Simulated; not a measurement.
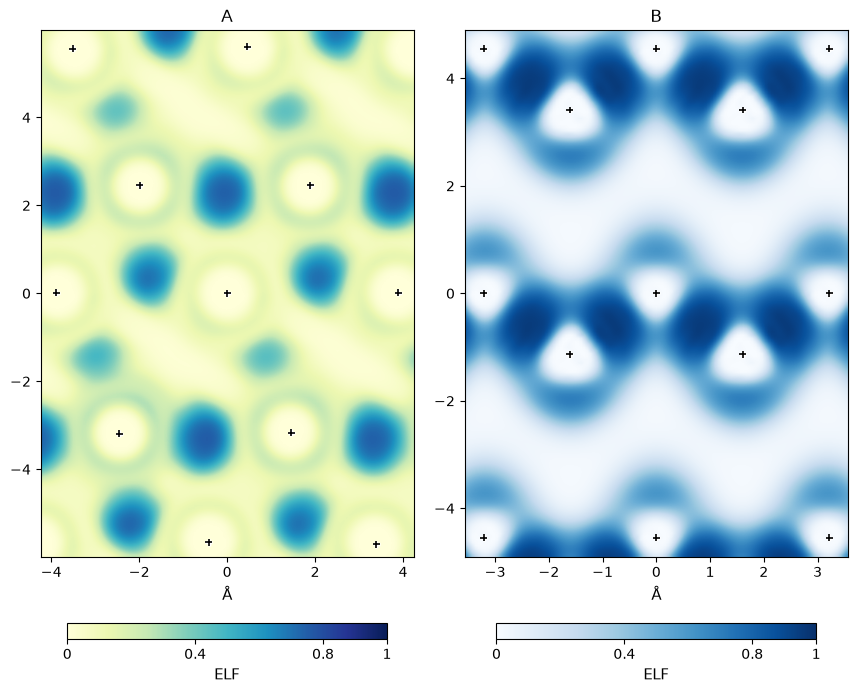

The electron localisation function of 2 systems, each on a plane through atoms (crosses mark nuclei in the plane).

These are results of an electronic-structure code, DFT PBE, scalar-relativistic, plane waves, PAW, not measurements.

System 1: BP, the (011̄) plane of the calculation cell. Space group F-43m; a structure from a database of computed crystals, not necessarily the ambient phase.

```
B P
1.0
     0.00000    4.54819   -4.54819
     4.54819    4.54819    0.00000
     4.54819    0.00000   -4.54819
B P
8 8
Cartesian
  2.2741 4.5482 -2.2741
  0.0000 2.2741 -2.2741
  2.2741 2.2741 0.0000
  0.0000 0.0000 0.0000
  4.5482 4.5482 -4.5482
  2.2741 2.2741 -4.5482
  4.5482 2.2741 -2.2741
  2.2741 0.0000 -2.2741
  3.4111 3.4111 -3.4111
  5.6852 5.6852 -3.4111
  3.4111 5.6852 -5.6852
  5.6852 7.9593 -5.6852
  5.6852 3.4111 -5.6852
  7.9593 5.6852 -5.6852
  5.6852 5.6852 -7.9593
  7.9593 7.9593 -7.9593
```

System 2: Zn$_{8}$Sn$_{7}$SbO$_{24}$ (cell with a defect), the (11̄0) plane of the calculation cell. Spin-polarised.

```
CELL_PARAMETERS angstrom
-5.34229 -3.08437 4.73664
5.34229 -3.08437 4.73664
0.00000 6.16874 4.73664
ATOMIC_POSITIONS crystal
Zn 0.28441 0.28354 0.28339
Zn 0.78198 0.78182 0.28672
Zn 0.78268 0.28695 0.78103
Zn 0.28770 0.78133 0.78176
Zn 0.77784 0.77701 0.77672
Zn 0.28739 0.28393 0.78405
Zn 0.28476 0.78413 0.28633
Zn 0.78490 0.28663 0.28386
Sb 0.00096 0.00021 0.00000
Sn 0.50246 0.50167 0.00320
Sn 0.50237 0.00332 0.50143
Sn 0.00419 0.50159 0.50148
Sn 0.50208 0.50130 0.50124
Sn 0.00330 0.00249 0.50233
Sn 0.00333 0.50259 0.00236
Sn 0.50342 0.00250 0.00231
O 0.41098 0.75023 0.55222
O 0.91014 0.24975 0.55284
O 0.91053 0.75439 0.05456
O 0.41036 0.24994 0.05311
O 0.55319 0.41024 0.75012
O 0.05542 0.90979 0.75418
O 0.05415 0.40952 0.24981
O 0.55374 0.90926 0.24955
O 0.75102 0.55231 0.41009
O 0.25072 0.05330 0.40928
O 0.25057 0.55307 0.90919
O 0.75519 0.05476 0.90956
O 0.55487 0.25027 0.40826
O 0.05356 0.75087 0.41060
O 0.05575 0.24451 0.91140
O 0.55272 0.75071 0.90946
O 0.25109 0.40835 0.55403
O 0.75149 0.90961 0.55151
O 0.75171 0.41085 0.05263
O 0.24530 0.91152 0.05465
O 0.40919 0.55407 0.25014
O 0.91230 0.05498 0.24424
O 0.91046 0.55182 0.75052
O 0.41161 0.05273 0.75074
```

**Match each panel to its system.**

Panel A is system 2, Zn$_{8}$Sn$_{7}$SbO$_{24}$: the plane holds Zn, Sb and Sn. Panel B is system 1, BP: the plane holds B and P. B–P (1.97 Å): the ELF peaks at about 0.95 between the atoms: localised, covalent bonding.

Wall-clock times: PBE single point (16 atoms), 0.98 s on 4 threads of Intel Xeon 6975P-C (Granite Rapids); PBE relaxation (40 atoms), 72 s on 4 threads of AMD EPYC 9R45 (Zen 5). Launch command of the longer: `dft run input.yaml --threads 4 --pin off --max-ram 10240MiB --backend cpu --events-out ev --progress --plain --runs-dir out`. This isn't a like-for-like benchmark. The hosts were shared, so the times are rough. The program was a development build.
